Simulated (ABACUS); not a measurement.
# A series of single points on Se

System: Se (P3₂21, 3 atoms in the cell).
Method: Kohn-Sham DFT of a periodic cell, PBE, PseudoDojo NC SR 0.4.1 PBE standard, no spin polarisation (ABACUS 3.10.1).

The 7 runs differ only in the geometry, by an even scaling of the cell at fixed fractional positions. The structure derives from an entry of the Crystallography Open Database.

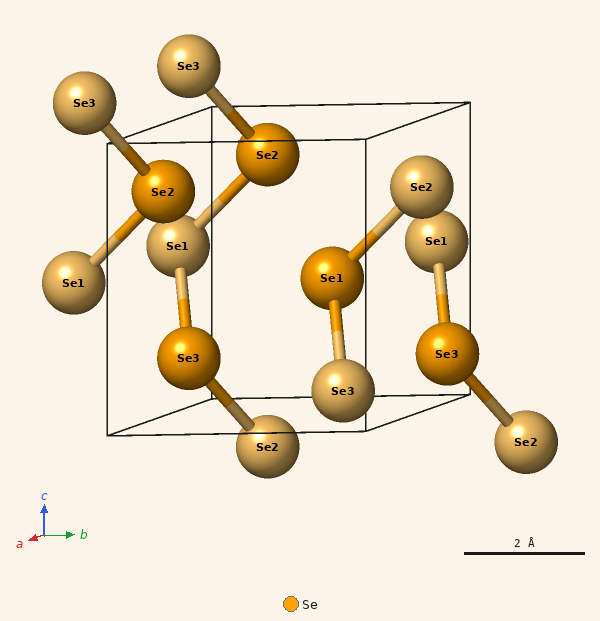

Figure 1. The structure of run 4 (ball-and-stick view of the cell of the calculation, seen slightly off an axis; neighbours outside the cell are drawn fainter; atoms are numbered from 1 in the order of the input).

## Input file of run 4
```
INPUT_PARAMETERS
suffix              Se
calculation         scf
basis_type          pw
pseudo_dir          ./
symmetry            1
dft_functional      pbe
ecutwfc             87
pseudo_rcut         10
nspin               1
nbands              29
ks_solver           dav
smearing_method     fd
smearing_sigma      0.00367493
scf_thr             1e-08
scf_nmax            100
mixing_type         broyden
mixing_beta         0.7
cal_force           1
cal_stress          1
kpar                4
```

## File STRU of run 4
```
ATOMIC_SPECIES
Se 78.9710 Se.upf

LATTICE_CONSTANT
1.8897261246

LATTICE_VECTORS
4.3551700000 0.0000000000 0.0000000000
-2.1775850000 3.7716878578 0.0000000000
0.0000000000 0.0000000000 4.9494500000

ATOMIC_POSITIONS
Direct

Se
0.0
3
0.7830000000 0.7830000000 0.5000000000 1 1 1
0.0000000000 0.2170000000 0.8333333333 1 1 1
0.2170000000 0.0000000000 0.1666666667 1 1 1
```

## File KPT of run 4
```
K_POINTS
0
Gamma
7 7 6 0 0 0
```

Command:
```bash
OMP_NUM_THREADS=1 mpirun -np 4 abacus > log
```

Run 3 differs from it as follows:
```diff
-4.3551700000 0.0000000000 0.0000000000
--2.1775850000 3.7716878578 0.0000000000
-0.0000000000 0.0000000000 4.9494500000
+4.3259397904 0.0000000000 0.0000000000
+-2.1629698952 3.7463737537 0.0000000000
+0.0000000000 0.0000000000 4.9162312139
```

## Results, with one run withheld

| run | volume per atom (Å³) | free energy per atom, from the lowest run given (meV) | pressure (GPa) | gap on the mesh (eV) |
| --- | --- | --- | --- | --- |
| 1 | 25.474 | 117.39 | 10.48 | 1.22 |
| 2 | 26.016 | 85.03 | 8.67 | 1.20 |
| 3 | 26.558 | ? | ? | ? |
| 4 | 27.100 | 37.17 | 5.56 | 1.16 |
| 5 | 27.642 | 20.62 | 4.23 | 1.14 |
| 6 | 28.184 | 8.36 | 3.02 | 1.12 |
| 7 | 28.726 | 0.00 | 1.93 | 1.10 |

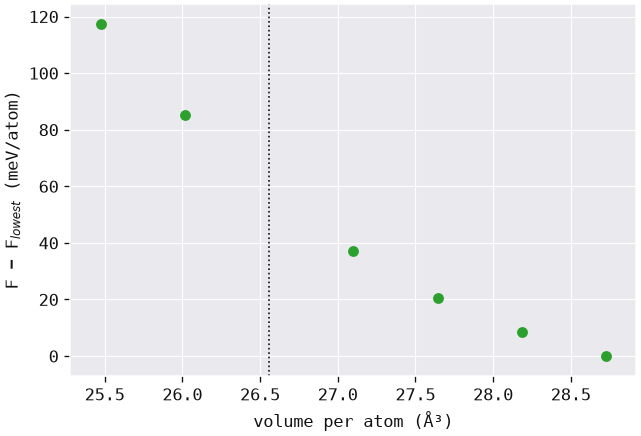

Figure 2. Free energy per atom of the runs given; the dotted line marks run 3.

What should run 3 give?

A cubic polynomial in V^(−2/3) (the Birch–Murnaghan form), fitted to the 6 runs given, misses them by under 0.01 meV per atom. With x = V^(−2/3) − 0.11070 Å⁻², it reads F = 35.435 + 12496 x + 9.4169e+05 x² + 1.4708e+06 x³ (meV per atom). At run 3 it gives 58.48 meV per atom, and the run itself gives 58.47. The slope of the fit gives a pressure −dF/dV of 7.05 GPa there, and the run prints 7.04 GPa. The fit has no minimum inside this range. The gap on the mesh goes, without turning, from 1.22 eV in run 1 to 1.10 eV in run 7; run 3 has 1.18 eV. These are gaps of this functional on this mesh, which can miss the band edges; they aren't the measured gap.

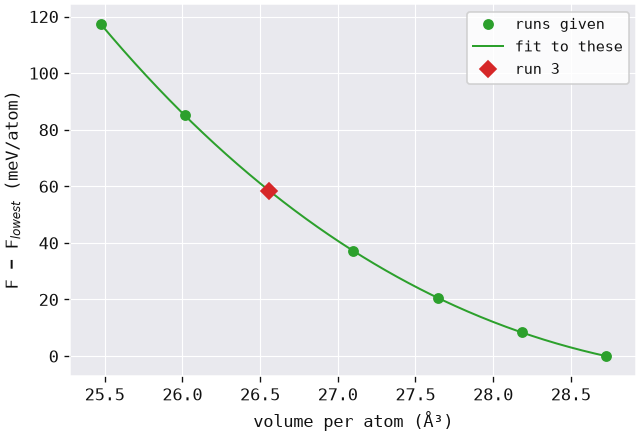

Figure 3. The fit and the withheld run.

## Some lines of the output (run 3)
```
[...]
                          Volume (Bohr^3) = 537.676
                             Volume (A^3) = 79.6752
 E_Fermi        0.6091704471         8.2881891333
 E_Fermi        0.6134190197         8.3459939297
 E_Fermi        0.6169951601         8.3946498160
 E_Fermi        0.6172724294         8.3984222582
 E_Fermi        0.6174781592         8.4012213562
 E_Fermi        0.6174938036         8.4014342085
 E_KS(sigma->0) -727.4006155791      -9896.7931005835
 E_Fermi        0.6175071971         8.4016164369
 final etot is -9896.7931008 eV
 EFERMI = 8.4016164369 eV
 TOTAL-PRESSURE: 70.391817 KBAR
 !FINAL_ETOT_IS -9896.7931008049672528 eV
```

Timing: 7 timed runs behind this (PBE equation of state; inputs of 3 atoms) took 42 to 60 s of wall time each (median 53 s), on 4 MPI ranks of AMD EPYC 7R43 (Zen 3). The hosts were shared, so the times are rough.
